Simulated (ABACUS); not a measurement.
**A series of single points on Pb**

System: Pb (C2/m, 2 atoms in the cell).
Method: Kohn-Sham DFT of a periodic cell, PBE, PseudoDojo NC SR 0.4.1 PBE standard, no spin polarisation (ABACUS 3.10.1).

The 7 runs differ only in the geometry, by an even scaling of the cell at fixed fractional positions. The structure derives from a Materials Project entry.

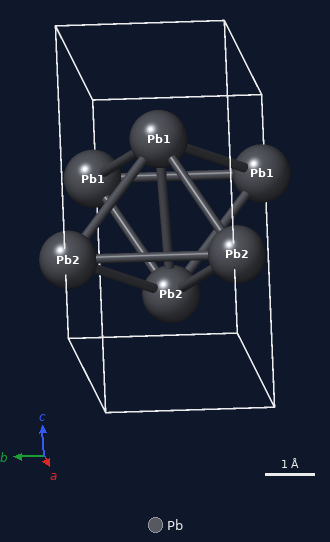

Figure 1. The structure of run 4 (ball-and-stick view of the cell 2 times as large as that of the calculation, set on its symmetry axes, seen at an oblique angle; atoms are numbered from 1 in the order of the input).

## The input of run 4
```
INPUT_PARAMETERS
suffix              Pb
calculation         scf
basis_type          pw
pseudo_dir          ./
symmetry            1
dft_functional      pbe
ecutwfc             63
pseudo_rcut         10
nspin               1
nbands              18
ks_solver           dav
smearing_method     fd
smearing_sigma      0.00367493
scf_thr             1e-08
scf_nmax            100
mixing_type         broyden
mixing_beta         0.7
cal_force           1
cal_stress          1
kpar                4
```

## File STRU of run 4
```
ATOMIC_SPECIES
Pb 207.2000 Pb.upf

LATTICE_CONSTANT
1.8897261246

LATTICE_VECTORS
3.0386068135 -1.7503199600 0.0000000000
3.0386068135 1.7503199600 0.0000000000
-2.1154626375 0.0000000000 6.0952248674

ATOMIC_POSITIONS
Direct

Pb
0.0
2
0.9085084100 0.9085084100 0.7262922000 1 1 1
0.0914915900 0.0914915900 0.2737078000 1 1 1
```

## File KPT of run 4
```
K_POINTS
0
Gamma
9 9 5 0 0 0
```

Command:
```bash
OMP_NUM_THREADS=1 mpirun -np 4 abacus > log
```

Run 2 differs from it as follows:
```diff
-3.0386068135 -1.7503199600 0.0000000000
-3.0386068135 1.7503199600 0.0000000000
--2.1154626375 0.0000000000 6.0952248674
+2.9975395250 -1.7266640877 0.0000000000
+2.9975395250 1.7266640877 0.0000000000
+-2.0868717998 0.0000000000 6.0128468655
```

## Results, with one run withheld

| run | volume per atom (Å³) | free energy per atom, from the lowest run given (meV) | pressure (GPa) |
| --- | --- | --- | --- |
| 1 | 30.473 | 28.67 | 3.81 |
| 2 | 31.121 | ? | ? |
| 3 | 31.769 | 6.66 | 1.69 |
| 4 | 32.418 | 1.62 | 0.80 |
| 5 | 33.066 | 0.00 | 0.00 |
| 6 | 33.714 | 1.42 | −0.71 |
| 7 | 34.363 | 5.56 | −1.34 |

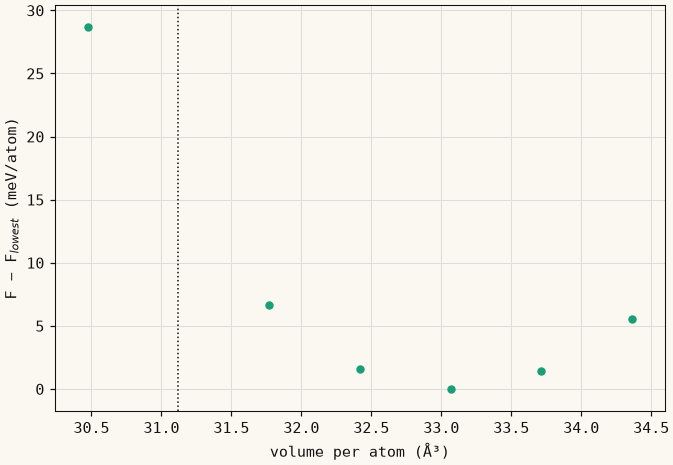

Figure 2. Free energy per atom of the runs given; the dotted line marks run 2.

Estimate the energy of run 2 from the others.

A cubic polynomial in V^(−2/3) (the Birch–Murnaghan form), fitted to the 6 runs given, misses them by under 0.01 meV per atom. With x = V^(−2/3) − 0.09801 Å⁻², it reads F = 0.87093 + 1820.8 x + 9.552e+05 x² + 4.071e+06 x³ (meV per atom). At run 2 it gives 15.52 meV per atom, and the run itself gives 15.52. The slope of the fit gives a pressure −dF/dV of 2.70 GPa there, and the run prints 2.69 GPa. The fit has its minimum at 33.075 Å³ per atom, where V d²F/dV² gives 38.3 GPa. Cell shape and fractional positions are held, so this is the stiffness under even scaling; the relaxed bulk modulus wasn't computed.

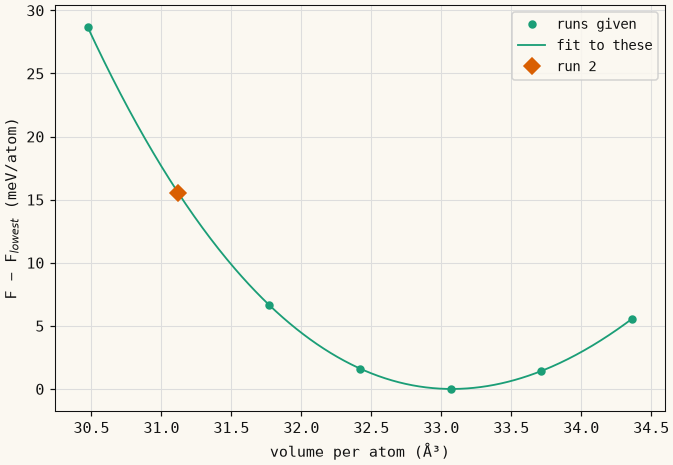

Figure 3. The fit and the withheld run.

## Some lines of the output (run 2)
```
[...]
                          Volume (Bohr^3) = 420.029
                             Volume (A^3) = 62.2418
 E_Fermi        0.8083598355         10.9982997972
 E_Fermi        0.8059377184         10.9653452027
 E_Fermi        0.8054032763         10.9580737449
 E_Fermi        0.8053676939         10.9575896227
 E_Fermi        0.8052729295         10.9563002859
 E_Fermi        0.8052803397         10.9564011074
 E_KS(sigma->0) -281.5205515209      -3830.2836047875
 E_Fermi        0.8052851879         10.9564670708
 final etot is -3830.2874163 eV
 EFERMI = 10.956467071 eV
 TOTAL-PRESSURE: 26.901785 KBAR
 !FINAL_ETOT_IS -3830.2874162721559514 eV
```

Notes: Spin–orbit coupling is left out, which matters for Pb.

Cost: 7 timed runs behind this (PBE equation of state; inputs of 2 atoms) took 25 to 27 s of wall time each (median 26 s), on 4 MPI ranks of Intel Xeon Platinum 8488C (Sapphire Rapids). The hosts were shared with other jobs, which can slow a run.
